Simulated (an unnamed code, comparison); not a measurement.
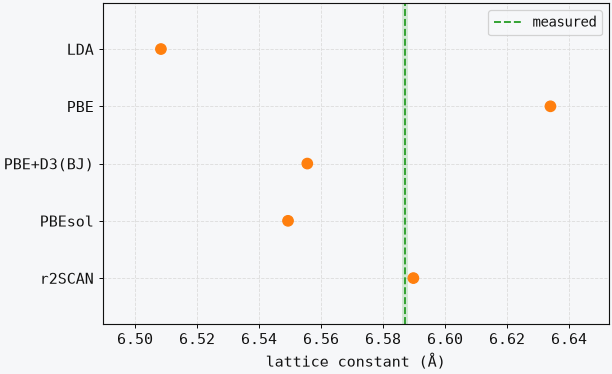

The figure shows the lattice constant a (P-62m, standard setting) by several levels of theory beside the measured value for ZrRuAs (hexagonal Fe2P-type), space group P-62m (No. 189).

Calculation (unnamed code): density functional and related methods for the ideal system with static nuclei, beside a published experiment.

The measurement: powder x-ray diffraction; polycrystal from high-pressure synthesis, minor ZrAs and Ru impurities.

Settings: LDA: 420 eV, k mesh 6×6×10, own relaxed cell; PBE: 420 eV, k mesh 6×6×10, own relaxed cell; PBE+D3(BJ): 420 eV, k mesh 6×6×10, own relaxed cell; PBEsol: 420 eV, k mesh 6×6×10, own relaxed cell; r2SCAN: 500 eV, k mesh 6×6×10, own relaxed cell.

> What is the measured value?

The measured value is 6.587 ± 0.001 Å.

> Which level comes nearest, and how far is each from the measurement?

Nearest: r2SCAN. From nearest to farthest: r2SCAN 6.590 (under 0.05 % off); PBE+D3(BJ) 6.556 (−0.5 %); PBEsol 6.549 (−0.6 %); PBE 6.634 (+0.7 %); LDA 6.508 (−1.2 %) (values in Å).

Note: about the measurement: High-pressure-synthesised sample with about 3% ZrAs and 5% Ru impurity phases; measurement temperature not stated; about the measurement and the calculation: same hexagonal cell edge of the same phase; measured probably near room temperature, computed with static nuclei; runs made as convergence tests (coarser mesh, lower cutoff, thinner slab) are left out here.

Notes kept with the whole set of runs made for this paper; some concern runs or levels that aren't shown here:
- Warning in the output of PBE, cutoff lowered to 240 eV probe on 3×3×6, PBE, cutoff lowered to 240 eV relax on 6×6×10, PBE, cutoff lowered to 240 eV tightm on 6×6×10: Warning: basis.ecutwfc = 240 eV is below the records' recommended 420 eV, and the density's cutoff is lower with it unless basis.ecutrho_ratio is high enough to keep the records' density cutoff: compare with a run at a higher cutoff
- The PBE, cutoff lowered to 240 eV run 'elastic' ended as timeout.
- The levels marked 'coarse k mesh' or 'cutoff lowered' are unconverged on purpose, to show what the saving costs.
- The runs used are flagged as follows: the cutoff lies below the one recommended for the datasets (PBE, cutoff lowered to 240 eV probe on 3×3×6, PBE, cutoff lowered to 240 eV relax on 6×6×10, PBE, cutoff lowered to 240 eV tightm on 6×6×10).
- The levels differ in their occupations: smearing of 0.15 eV for PBE, coarse k mesh, PBE, cutoff lowered to 240 eV, PBE; smearing of 0.1 eV for LDA, PBE+D3(BJ), PBEsol, r2SCAN.

The computed values:

```tsv
source	lattice constant (Å)
LDA	6.508
PBE	6.634
PBE+D3(BJ)	6.556
PBEsol	6.549
r2SCAN	6.590
measured	6.587
```

Wall-clock times with 9 atoms in the input, where recorded: PBE single point (2 runs), 7.2 to 15 s each on one thread; PBE cell relaxation (5 runs), 55 s to 15 min each on 1 to 4 threads; LDA cell relaxation, 1.7 min on 4 threads; PBE+D3(BJ) cell relaxation, 1.7 min on 4 threads; PBEsol cell relaxation, 1.7 min on 4 threads; r2SCAN cell relaxation, 3.1 min on 4 threads; PBE elastic-constant run (2 runs), 12 to 13 min each on 1 to 4 threads. They ran on various AMD EPYC, Arm Neoverse and Intel Xeon processors. Launch command of the longest: `dft run input.yaml --threads 1 --pin off --max-ram 2560MiB --backend cpu --events-out ev --progress --plain --runs-dir out`. This isn't a like-for-like benchmark. The hosts were shared with other jobs. The unnamed code was a development build.
